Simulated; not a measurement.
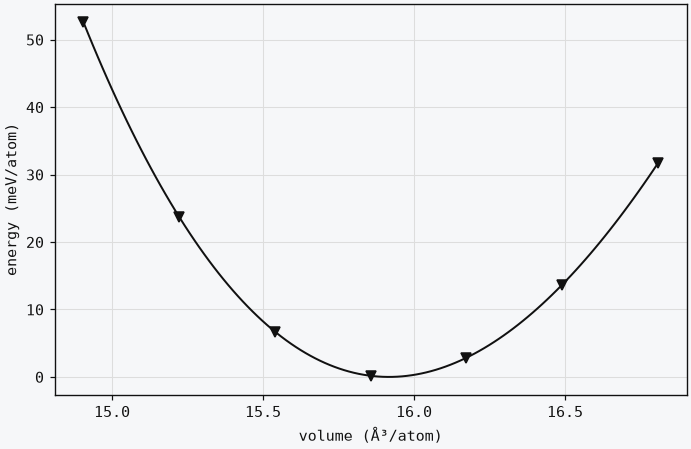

The picture above shows the energy against volume for InPt₃, space group Pm-3m (No. 221).

Starting cell:
```
Pt In
1.0
     3.98800    0.00000    0.00000
     0.00000    3.98800    0.00000
     0.00000    0.00000    3.98800
Pt In
3 1
Cartesian
  1.9940 0.0000 1.9940
  0.0000 1.9940 1.9940
  1.9940 1.9940 0.0000
  0.0000 0.0000 0.0000
```

How it was computed, with an electronic-structure code: all-electron LAPW DFT, no spin polarisation; energies at scaled volumes of the given cell, shape and fractions fixed, counted from the fit's minimum, third-order Birch-Murnaghan fit. Level: PBEsol.

```json
{"setting": "k mesh", "value": "7×7×7"}
{"setting": "occupations", "value": "Fermi–Dirac"}
{"setting": "smearing width", "value": "0.05 eV"}
{"setting": "potentials", "value": "all electron LAPW, scalar relativistic"}
{"setting": "program settings", "value": "basis error eV/atom 0.001"}
```

From this curve and the settings, what does the calculation give for the pressure at the same points?

The pressure falls from 17.84 GPa at volume 14.90 Å³/atom to −10.75 GPa at 16.81 Å³/atom, and changes sign near 15.92 Å³/atom.

```
volume (Å³/atom)  pressure (GPa)
           14.90           17.84
           15.22           11.48
           15.54            5.85
           15.86            0.89
           16.17           -3.49
           16.49           -7.36
           16.81          -10.75
```

Limits of the calculation: spin-orbit coupling left out, heavy elements.

The PBEsol equation of state behind this (4 atoms in its input) needed 2.6 min of wall time on 2 threads of Arm Neoverse V2. The host was shared, so the time is rough. The program was a development build.
